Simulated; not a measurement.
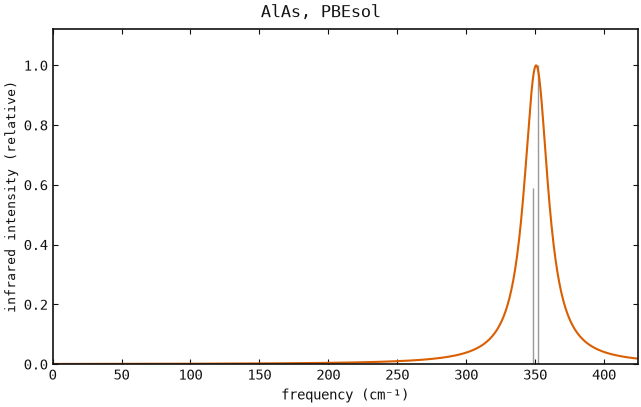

The picture above shows the infrared spectrum of the zone-centre phonons for AlAs, space group P6_3mc (No. 186). Lines are broadened by Lorentzians of 20 cm⁻¹ full width; the spectrum is scaled to its strongest line. These are zero-field (TO) frequencies; inactive modes don't show.

Structure:
```
CELL_PARAMETERS angstrom
4.00530 0.00000 0.00000
-2.00265 3.46869 0.00000
0.00000 0.00000 6.57591
ATOMIC_POSITIONS crystal
Al 0.33333 0.66667 0.00066
Al 0.66667 0.33333 0.50066
As 0.33333 0.66667 0.37534
As 0.66667 0.33333 0.87534
```

Calculation: perturbation theory at the zone centre of a relaxed insulator, optical modes (intensities summed over a level), dielectric tensors and Born charges, a negative frequency is imaginary, spin-unpolarised plane waves. Level: PBEsol.

| setting | value |
| --- | --- |
| periodic directions | 3 |
| potentials | PAW |
| wave cutoff | 420 eV |
| k mesh | 6×6×4 |

> Which are the strongest infrared lines?

The strongest infrared line is at 352.1 cm⁻¹, followed by 348.4 (59 % of it).

Note: response not fully shown to be converged on the k mesh.

Cost: the PBEsol phonon run behind this needed 2.6 min of wall time on 2 threads of Arm Neoverse N1, with a peak memory of 0.84 GiB. Launch command: `dft run input.yaml --threads 2 --pin off --max-ram 2211MiB --backend cpu --events-out ev --progress --plain --runs-dir out`. The host was shared with other jobs. The program was a development build.
